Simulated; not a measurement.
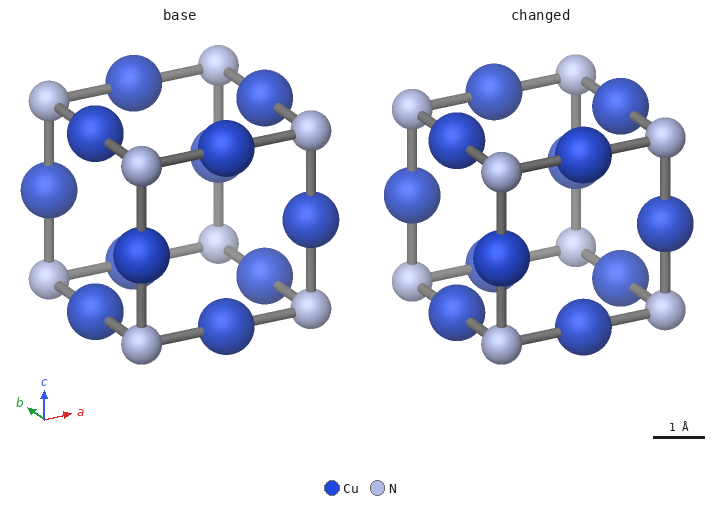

Left: solid Cu3N (set up in Pm-3m). Right: the same structure after one change, at the same scale. A ball-and-stick model of the cell of the calculation, seen from a free direction.

Computed with an electronic-structure code, DFT PBE, scalar-relativistic, plane waves, PAW. (plane-wave cutoff 420 eV; occupations gaussian; no spin polarisation) The k-mesh is chosen for each cell (10×10×10, 12×12×12). Smearing widths differ between the runs.

The crystal is put under a hydrostatic pressure of 15 GPa. Cell and atoms are relaxed at that pressure.

Question: How do the computed properties respond?

Answer: The energy rises by 57.9 meV per atom. (The two runs use different k-meshes.) The pressure goes from 0.0 to 15.0 GPa. The gap on the k-mesh of 0.22 eV closes: the variant is metallic. The volume changes by −9.7 %, with a = b = c 3.827 → 3.699 Å (−3.3 %). No atom moves by more than 0.005 Å relative to the cell. Among the bonded contacts that change: Cu–N 1.914 → 1.850 Å. The space group stays Pm-3m (No. 221).

Run times: of two of the runs behind this (inputs of 4 atoms), the shorter took 26 s of wall time and the longer 35 s, on one thread of Arm Neoverse V2. Among them: PBE cell relaxation, 26 s. The hosts were shared, and the program was a development build.
